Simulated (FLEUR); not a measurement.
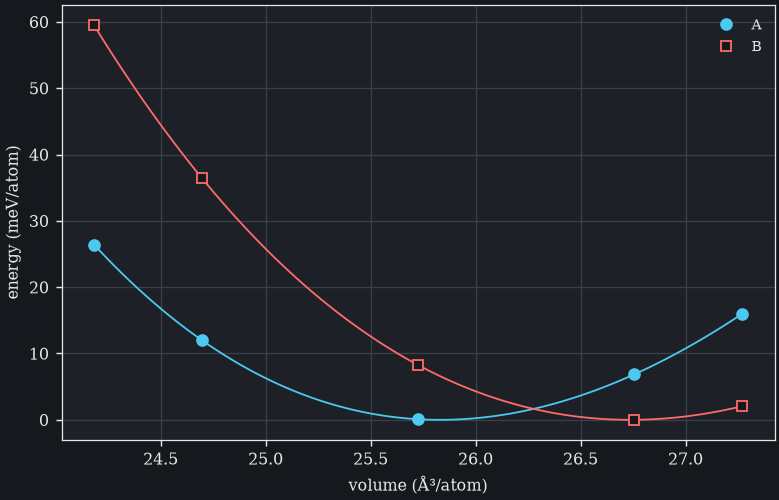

The figure compares two calculations of the energy against volume, each curve from its own zero. The first is for SnSe₂, space group P-3m1 (No. 164).

The cell holds 3 atoms.

Computed with FLEUR MaX-R8.1 (later development tree): all-electron LAPW DFT, no spin polarisation; energies at scaled volumes of the given cell, shape and fractions fixed, counted from the fit's minimum, third-order Birch-Murnaghan fit. Level: WC.

```
         setting                          value
          k mesh                          8×8×5
     occupations                    Fermi–Dirac
  smearing width                        0.05 eV
      potentials                   all electron
program settings  basis FLAPW, kmax 4.43 1/bohr
```

In the second, the level changes from WC to BH.

### Which of A and B is the second calculation, and what did the change do?

A. The equilibrium volume falls from 26.74 to 25.83 Å³/atom (−3.4 %) and the bulk modulus rises from 64.3 to 70.9 GPa (+10 %).

For both, limits of the calculation: shape and atomic fractions are frozen while scaling, which makes layered, chain and framework solids too stiff.

V0 and the bulk modulus come from third-order Birch–Murnaghan fits.
